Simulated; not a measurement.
Consider Ba2CuP2O8.

```
CELL_PARAMETERS angstrom
12.23482 0.00000 0.00000
0.00000 5.14338 0.00000
-1.87166 0.00000 6.65787
ATOMIC_POSITIONS crystal
Ba 0.32641 0.50000 0.78485
Ba 0.82641 0.00000 0.78485
Ba 0.17359 0.00000 0.21515
Ba 0.67359 0.50000 0.21515
Cu 0.00000 0.50000 0.50000
Cu 0.50000 0.00000 0.50000
P 0.36727 0.50000 0.29861
P 0.86727 0.00000 0.29861
P 0.13273 0.00000 0.70139
P 0.63273 0.50000 0.70139
O 0.12120 0.24364 0.56314
O 0.62120 0.74364 0.56314
O 0.37880 0.74364 0.43686
O 0.87880 0.24364 0.43686
O 0.37880 0.25636 0.43686
O 0.87880 0.75636 0.43686
O 0.12120 0.75636 0.56314
O 0.62120 0.25636 0.56314
O 0.24572 0.50000 0.15946
O 0.74572 0.00000 0.15946
O 0.04686 0.00000 0.82294
O 0.54686 0.50000 0.82294
O 0.45314 0.50000 0.17706
O 0.95314 0.00000 0.17706
O 0.25428 0.00000 0.84054
O 0.75428 0.50000 0.84054
```

Space group C2/m; a structure from a database of computed crystals, not necessarily the ambient phase; not relaxed (largest force 0.9 eV/Å); computed pressure about 4 GPa in this cell; spin-polarised.

Computed with DFT, PBE, plane-wave PAW, default files, scalar-relativistic.

What can the converged valence pseudo-density, electron localisation function and spin density tell about the bonding?

P–O (1.51 Å): ρ is about 1.8 e/Å³ halfway; the ELF peaks at about 0.85 between the atoms; a shared but strongly polarised pair.
Ba–O (2.64 Å): ρ at the midpoint is about 0.27 e/Å³, with its minimum of 0.23 e/Å³ about 1.5 Å from Ba; the ELF is about 0.15 at the midpoint (a closed-shell, largely ionic contact).
Ba–O (2.74 Å): ρ at the midpoint is about 0.23 e/Å³; the ELF is about 0.15 at the midpoint; an ionic contact with no shared pair.
The spin density sits on Cu: +0.6 μB (×2) in one cell of 26 atoms, with smaller moments on O (up to +0.06 μB): parallel moments, as they must be, since the calculation's own cell holds one magnetic site. The cell of the calculation (13 atoms) carries 1.0 μB of net spin moment.

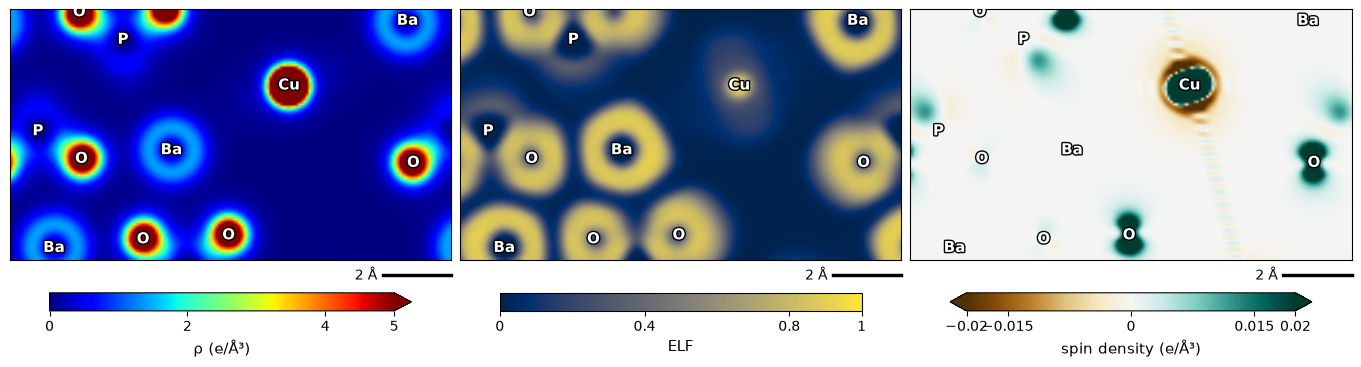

Computed valence pseudo-density, electron localisation function and spin density on the (010) plane of the conventional cell, in this order. 

In a PAW calculation such maps are meaningful between the atoms, not at the nuclei.

The run behind this (13 atoms in its input) took 2.8 min on one thread (processor not recorded). Command: `dft run input.yaml --threads 1 --pin off --max-ram 3072MiB --backend cpu --events-out ev --progress --plain --runs-dir out`. The program was a development build.
